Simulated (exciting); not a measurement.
# Mg (I4/mmm) in exciting: optical spectrum with LDA-GL

Aim: the optical spectrum of Mg with LDA-GL.

All numbers are computed with exciting sodium; they aren't measurements. Logs are shortened: lines on timing, memory, paths and dates and some standing lists are left out, and cuts for length are marked.

## Step 1: The structure

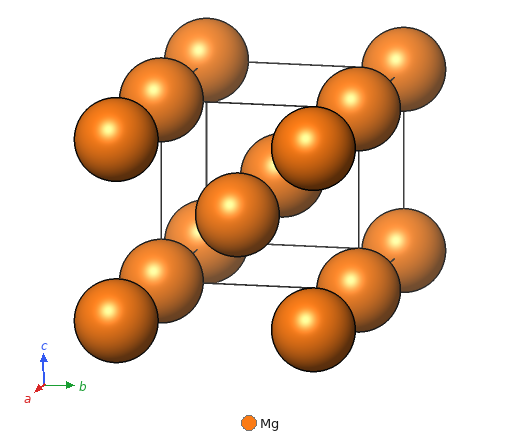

The structure, seen slightly off an axis (magnesium orange).

This isn't the form of Mg at room conditions, which is hcp.

## Step 2: Optical spectrum, LDA-GL

run_exciting.py reads:

```python
import subprocess
import xml.etree.ElementTree as ET
from ase.io import read
from ase.units import Bohr

atoms = read("Mg.cif")
rmt = {'Mg': 2.0}  # bohr
tasks = """
<groundstate do="fromscratch" ngridk="11 11 11" rgkmax="6.5" gmaxvr="14" lmaxapw="10" lmaxmat="10" lmaxvr="8" stype="Fermi Dirac" swidth="0.00499791" nempty="22" ValenceRelativity="iora*" epsengy="1e-05" epspot="1e-05" maxscl="60" outputlevel="low" vkloff="0.5 0.5 0.5">
  <libxc exchange="XC_LDA_X" correlation="XC_LDA_C_GL"/>
</groundstate>
<properties>
  <momentummatrix/>
  <dielmat intraband="false" wmax="0.8" wgrid="200" swidth="0.007" tevout="true">
    <epscomp>1 1</epscomp>
    <epscomp>2 2</epscomp>
    <epscomp>3 3</epscomp>
  </dielmat>
</properties>
"""

root = ET.Element("input")
ET.SubElement(root, "title").text = "Mg"
structure = ET.SubElement(root, "structure", speciespath="./", tshift="false")
crystal = ET.SubElement(structure, "crystal", scale="1.0")
for vector in atoms.cell / Bohr:
    ET.SubElement(crystal, "basevect").text = " ".join(f"{x:.12f}" for x in vector)
symbols = atoms.get_chemical_symbols()
for element in dict.fromkeys(symbols):
    species = ET.SubElement(structure, "species", speciesfile=element + ".xml", rmt=str(rmt[element]))
    for symbol, position in zip(symbols, atoms.get_scaled_positions(wrap=False)):
        if symbol == element:
            ET.SubElement(species, "atom", coord=" ".join(f"{x:.12f}" for x in position))
root.extend(ET.fromstring("<tasks>" + tasks + "</tasks>"))
ET.indent(root)
ET.ElementTree(root).write("input.xml")
subprocess.run(["exciting_smp"], check=True)
```

Mg.cif reads:

```cif
data_Mg
_cell_length_a 3.09226913
_cell_length_b 3.09226913
_cell_length_c 3.09226913
_cell_angle_alpha 107.15484076
_cell_angle_beta 107.15484076
_cell_angle_gamma 114.21048488
_space_group_name_H-M_alt 'P1'
_space_group_name_Hall 'P 1'
_space_group_IT_number 1
loop_
_space_group_symop_operation_xyz
'x,y,z'
loop_
_atom_site_label
_atom_site_type_symbol
_atom_site_symmetry_multiplicity
_atom_site_Wyckoff_symbol
_atom_site_fract_x
_atom_site_fract_y
_atom_site_fract_z
_atom_site_occupancy
Mg1 Mg 1 a 0.0000000000 0.0000000000 0.0000000000 1
```

Potentials or basis: all-electron LAPW+lo, shipped species files, valence relativity iora*.

The run is started by

```bash
$ OMP_NUM_THREADS=1 python run_exciting.py
```

Log:

```text
================================================================================
EXCITING SODIUM started
[... 10 lines left out ...]

 Lattice vectors (cartesian) :
      5.8435417631      0.0000000000      0.0000000000
     -2.3963776969      5.3295735543      0.0000000000
     -1.7235820327     -2.6647867766      4.9066441433

 Reciprocal lattice vectors (cartesian) :
      1.0752358008      0.4834666537      0.6402731809
     -0.0000000000      1.1789283407      0.6402731809
      0.0000000000     -0.0000000000      1.2805463620

 Unit cell volume                           :     152.8104920997
 Brillouin zone volume                      :       1.6232538096

 Species :    1 (Mg)
     parameters loaded from                 :    Mg.xml
     name                                   :    magnesium

     atomic positions (lattice) :
       1 :   0.00000000  0.00000000  0.00000000

 Total number of atoms per unit cell        :       1

 Spin treatment                             :    spin-unpolarised

 Number of Bravais lattice symmetries       :      16
 Number of crystal symmetries               :      16

 k-point grid                               :      11   11   11
 k-point offset :       0.500000  0.500000  0.500000
 Total number of k-points                   :     126
 k-point set is reduced with crystal symmetries

 R^MT_min * |G+k|_max (rgkmax)              :       6.50000000

 G-vector grid sizes                        :      27    27    27
 Total number of G-vectors                  :    7059

 Total nuclear charge                       :     -12.00000000
 Total electronic charge                    :      12.00000000

 Number of empty states                     :      22
 Total number of valence states             :      28

 Exchange-correlation type                  :     100
     libxc; exchange: Slater exchange; correlation: Gunnarson & Lundqvist (see libxc for references)

 Smearing scheme                            :    Fermi-Dirac
 Smearing width                             :       0.00499791

++++++++++++++++++++++++++++++++++++++++++++++++++++++++++++++++++++++++++++++++
+ Ending initialization                                                        +
++++++++++++++++++++++++++++++++++++++++++++++++++++++++++++++++++++++++++++++++

********************************************************************************
* Groundstate module started                                                   *
********************************************************************************
 Output level for this task is set to low

++++++++++++++++++++++++++++++++++++++++++++++++++++++++++++++++++++++++++++++++
[... 5 lines left out ...]
+ SCF iteration number :    1                                                  +
++++++++++++++++++++++++++++++++++++++++++++++++++++++++++++++++++++++++++++++++
 Total energy                               :      -199.46394502
 _______________________________________________________________
 Fermi energy                               :         0.12006975
 DOS at Fermi energy (states/Ha/cell)       :        12.72987204
 Electron charge: Core leakage              :         0.00000000

++++++++++++++++++++++++++++++++++++++++++++++++++++++++++++++++++++++++++++++++
+ SCF iteration number :    2                                                  +
++++++++++++++++++++++++++++++++++++++++++++++++++++++++++++++++++++++++++++++++
 Total energy                               :      -199.54839929
 _______________________________________________________________
 Fermi energy                               :         0.11926762
 DOS at Fermi energy (states/Ha/cell)       :        12.74023813
 Electron charge: Core leakage              :         0.00000000

 RMS change in effective potential (target) :  0.763851E-02  ( 0.100000E-04)
 Absolute change in total energy   (target) :  0.844543E-01  ( 0.100000E-04)
 Charge distance                   (target) :  0.329186E-03  ( 0.100000E-04)

++++++++++++++++++++++++++++++++++++++++++++++++++++++++++++++++++++++++++++++++
+ SCF iteration number :    3                                                  +
++++++++++++++++++++++++++++++++++++++++++++++++++++++++++++++++++++++++++++++++
 Total energy                               :      -199.60469349
 _______________________________________________________________
 Fermi energy                               :         0.11861608
 DOS at Fermi energy (states/Ha/cell)       :        12.74842779
 Electron charge: Core leakage              :         0.00000000
[... 70 lines left out ...]
++++++++++++++++++++++++++++++++++++++++++++++++++++++++++++++++++++++++++++++++
+ SCF iteration number :    9                                                  +
++++++++++++++++++++++++++++++++++++++++++++++++++++++++++++++++++++++++++++++++
 Total energy                               :      -199.72571384
 _______________________________________________________________
 Fermi energy                               :         0.11689950
 DOS at Fermi energy (states/Ha/cell)       :        12.76721070
 Electron charge: Core leakage              :         0.00000000

 RMS change in effective potential (target) :  0.307584E-08  ( 0.100000E-04)
 Absolute change in total energy   (target) :  0.323677E-06  ( 0.100000E-04)
 Charge distance                   (target) :  0.269388E-08  ( 0.100000E-04)

++++++++++++++++++++++++++++++++++++++++++++++++++++++++++++++++++++++++++++++++
+ SCF iteration number :   10                                                  +
++++++++++++++++++++++++++++++++++++++++++++++++++++++++++++++++++++++++++++++++
 Total energy                               :      -199.72571391
 _______________________________________________________________
 Fermi energy                               :         0.11689950
 DOS at Fermi energy (states/Ha/cell)       :        12.76721060
 Electron charge: Core leakage              :         0.00000000

 RMS change in effective potential (target) :  0.328465E-09  ( 0.100000E-04)
 Absolute change in total energy   (target) :  0.624789E-07  ( 0.100000E-04)
 Charge distance                   (target) :  0.555818E-09  ( 0.100000E-04)

++++++++++++++++++++++++++++++++++++++++++++++++++++++++++++++++++++++++++++++++
| Convergency criteria checked for the last 2 iterations                       +
| Convergence targets achieved. Performing final SCF iteration                 +
++++++++++++++++++++++++++++++++++++++++++++++++++++++++++++++++++++++++++++++++
 Total energy                               :      -199.72571390
 _______________________________________________________________
 Fermi energy                               :         0.11689950
 DOS at Fermi energy (states/Ha/cell)       :        12.76721063
 Electron charge: Core leakage              :         0.00000000

++++++++++++++++++++++++++++++++++++++++++++++++++++++++++++++++++++++++++++++++
[... 12 lines left out ...]
| EXCITING SODIUM stopped                                                      =
================================================================================
```

input.xml:

```text
<input>
  <title>Mg</title>
  <structure speciespath="./" tshift="false">
    <crystal scale="1.0">
      <basevect>5.843541763080 0.000000000000 0.000000000000</basevect>
      <basevect>-2.396377696945 5.329573554277 0.000000000000</basevect>
      <basevect>-1.723582032712 -2.664786776589 4.906644143270</basevect>
    </crystal>
    <species speciesfile="Mg.xml" rmt="2.0">
      <atom coord="0.000000000000 0.000000000000 0.000000000000" />
    </species>
  </structure>
  <groundstate do="fromscratch" ngridk="11 11 11" rgkmax="6.5" gmaxvr="14" lmaxapw="10" lmaxmat="10" lmaxvr="8" stype="Fermi Dirac" swidth="0.00499791" nempty="22" ValenceRelativity="iora*" epsengy="1e-05" epspot="1e-05" maxscl="60" outputlevel="low" vkloff="0.5 0.5 0.5">
    <libxc exchange="XC_LDA_X" correlation="XC_LDA_C_GL" />
  </groundstate>
  <properties>
    <momentummatrix />
    <dielmat intraband="false" wmax="0.8" wgrid="200" swidth="0.007" tevout="true">
      <epscomp>1 1</epscomp>
      <epscomp>2 2</epscomp>
      <epscomp>3 3</epscomp>
    </dielmat>
  </properties>
</input>
```

stdout:

```text
Info(writepmat):
  Momentum matrix elements written to file PMAT.OUT

Info(dielmat):
  Optical conductivity tensor written to SIGMA_11.OUT
  Dielectric tensor written to EPSILON_11.OUT
  Electron energy loss spectrum written to LOSS_11.OUT
  Output energy is in eV

  Optical conductivity tensor written to SIGMA_22.OUT
  Dielectric tensor written to EPSILON_22.OUT
  Electron energy loss spectrum written to LOSS_22.OUT
  Output energy is in eV

  Optical conductivity tensor written to SIGMA_33.OUT
  Dielectric tensor written to EPSILON_33.OUT
  Electron energy loss spectrum written to LOSS_33.OUT
  Output energy is in eV
```

Run time: 22 s. Hardware: 1 thread of Arm Neoverse V2, shared host; peak memory 0.28 GiB.

Results:

| Item | Value |
| --- | --- |
| Free energy | -5434.8417 eV |
| Density of states at the Fermi level | 0.47 states/eV per cell |

Levels at points of the mesh, in eV from the Fermi level:
```tsv
k point	band 2	band 3	band 4	band 5	band 6	band 7	band 8	band 9
(0.50, 0.50, 0.50)	-42.99	-42.99	-42.98	3.13	3.13	3.62	4.14	5.27
```

Dielectric function (mean over the directions given):
```csv
energy (eV),real part,imaginary part
0.33,80.97,100.07
1.31,-16.72,12.12
2.29,-6.59,3.44
3.37,-2.40,0.84
4.35,-1.09,0.39
5.44,-0.32,0.24
6.42,0.08,0.13
7.51,0.31,0.10
8.49,0.48,0.06
9.58,0.60,0.04
10.56,0.68,0.04
11.65,0.74,0.03
12.63,0.78,0.03
13.71,0.82,0.02
14.69,0.85,0.02
15.78,0.87,0.02
16.76,0.89,0.01
17.85,0.91,0.01
18.83,0.92,0.01
19.92,0.93,0.01
```

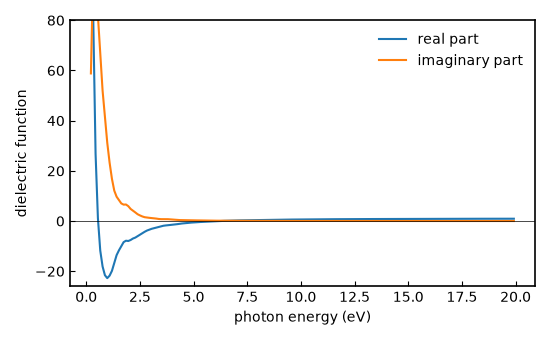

The dielectric function.

Caveat: the log's total energy holds no entropy term; the free energy is that total less TS from the occupations; the intraband (Drude) term of the metal is left out; spectra need much finer meshes, so this one isn't converged; independent-particle spectra lack excitons.
